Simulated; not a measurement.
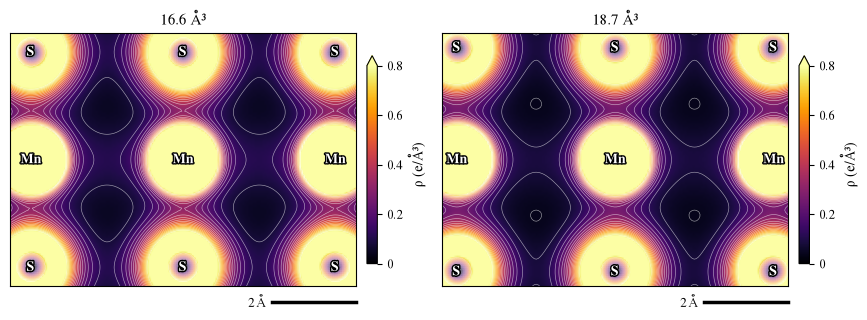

MnS. The valence electron density of cells scaled evenly to different volumes (given per atom above each panel), on the (11̄0) plane of each (indices in the axes of the cell below), at one length scale and on one colour scale.

Spin-polarised.

All numbers below come from an electronic-structure code, Kohn-Sham DFT of a periodic cell, PBEsol, built-in PAW.

In a PAW calculation such maps are meaningful between the atoms, not at the nuclei.

The largest cell:

```xyz
2
Lattice="0.0000 2.6556 2.6556 2.6556 0.0000 2.6556 2.6556 2.6556 0.0000" Properties=species:S:1:pos:R:3 pbc="T T T"
Mn    0.0000    0.0000    0.0000
S     2.6556    2.6556    2.6556
```

| volume (Å³/atom) | Mn–S contact in the plane (Å) | ρ at its midpoint (e/Å³) | pressure (GPa) | largest moment (μB) | 
| --- | --- | --- | --- | --- |
| 16.61 | 2.551 | 0.343 | −4.8 | 4.02 | 
| 18.37 | 2.639 | ? | ? | ? | 
| 18.73 | 2.656 | 0.288 | −9.5 | 4.30 | 

Estimate the missing row, and compare with the calculation.

Over the known rows ln ρ falls by 1.66 per Å of Mn–S distance (the line through the two), which gives 0.296 e/Å³ at 2.639 Å; the calculation gives 0.296 e/Å³. For the pressure, a straight line in volume between the neighbouring rows gives −8.7 GPa; the calculation gives −8.8. For the largest moment, a straight line in volume between the neighbouring rows gives 4.25 μB; the calculation gives 4.26.

Cost: 3 timed runs behind this (PBEsol single point; inputs of 2 atoms) needed 3.6 to 4.6 s of wall time each, on 2 threads of Arm Neoverse N1. Launch command: `dft run input.yaml --threads 2 --pin off --max-ram 5120MiB --backend cpu --events-out ev --progress --plain --runs-dir out`. The hosts were shared with other jobs. The program was a development build.
